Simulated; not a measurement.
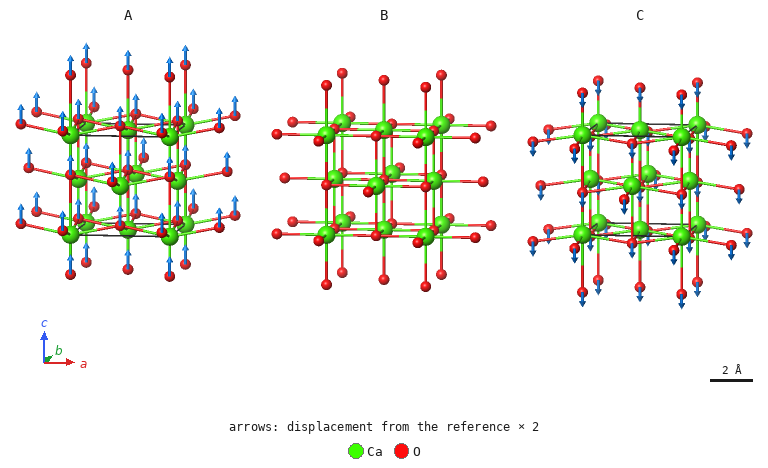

Frames of a one-coordinate scan of solid CaO (Fm-3m). Style: ball-and-stick. Shown: the conventional cell (4 times the calculation's cell), along the b axis, with a slight tilt. Blue arrows: displacements from the reference. Lengths and directions refer to the drawn axes.

These are results of DFT r2SCAN, scalar-relativistic, plane waves, PAW, not measurements. Set-up: plane-wave cutoff 500 eV; k-point mesh 8 × 8 × 8; occupations gaussian; smearing width 0.05 eV; no spin polarisation. Energies (free energies at the smearing named) are counted from the cell as listed in its source, which wasn't relaxed.

What is being scanned?

Answer. The whole O sublattice is shifted rigidly, towards the nearest copy of atom 1 (Ca) at 2.449 Å, all else fixed. In the frames the displacement is −0.50 Å (A), 0.00 Å (B), 0.375 Å (C). Their energies are 580 meV/cell, 0 meV/cell, 254 meV/cell.

Cost: 9 of the runs behind this (r2SCAN single point; inputs of 2 atoms) took 2.9 to 7 s of wall time each (median 5.5 s), on one thread of Arm Neoverse V1. The hosts were shared, and the program was a development build.
